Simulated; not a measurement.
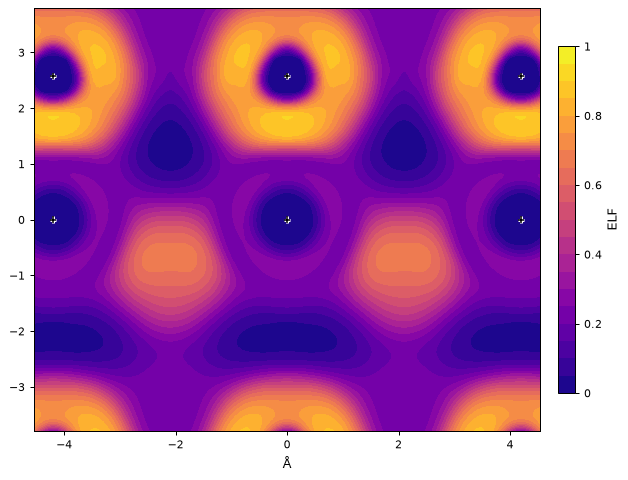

The ELF on a plane through atoms (crosses mark nuclei in the plane).

The calculation used an electronic-structure code, Kohn-Sham DFT of a periodic cell, LDA, built-in PAW.

Candidates:
A. InP, a = 4.20 Å, b = 4.20 Å, c = 6.89 Å, α = 90.00°, β = 90.00°, γ = 120.00°. Space group P6₃mc; a structure from a database of computed crystals, not necessarily the ambient phase; computed pressure about −4 GPa in this cell.
B. MoS$_{2}$, a = 3.12 Å, b = 3.12 Å, c = 21.36 Å, α = 90.00°, β = 90.00°, γ = 120.00°. Space group P-3m1; a structure from a database of computed crystals, not necessarily the ambient phase.
C. TiO, a = 2.85 Å, b = 2.85 Å, c = 5.57 Å, α = 90.00°, β = 90.00°, γ = 120.00°. Space group P6₃/mmc; a structure from a database of computed crystals, not necessarily the ambient phase; computed pressure about −17 GPa in this cell.

Q: Which candidate gave the map?

A: Candidate A: InP on the (010) plane of the conventional cell, which holds In and P. In–P (2.58 Å): the ELF peaks at about 0.90 in the valence shell of P, 0.7 Å from its nucleus, and is about 0.55 at the midpoint.

Wall-clock times: LDA single point (2 runs, 4 atoms), 2 to 4.1 s each on 1 to 2 threads; LDA cell relaxation (6 atoms), 68 s on 2 threads. They ran on various Arm Neoverse and Intel Xeon processors. Each time covers all that its run computed. The hosts were shared, so the times are rough. The program was a development build.
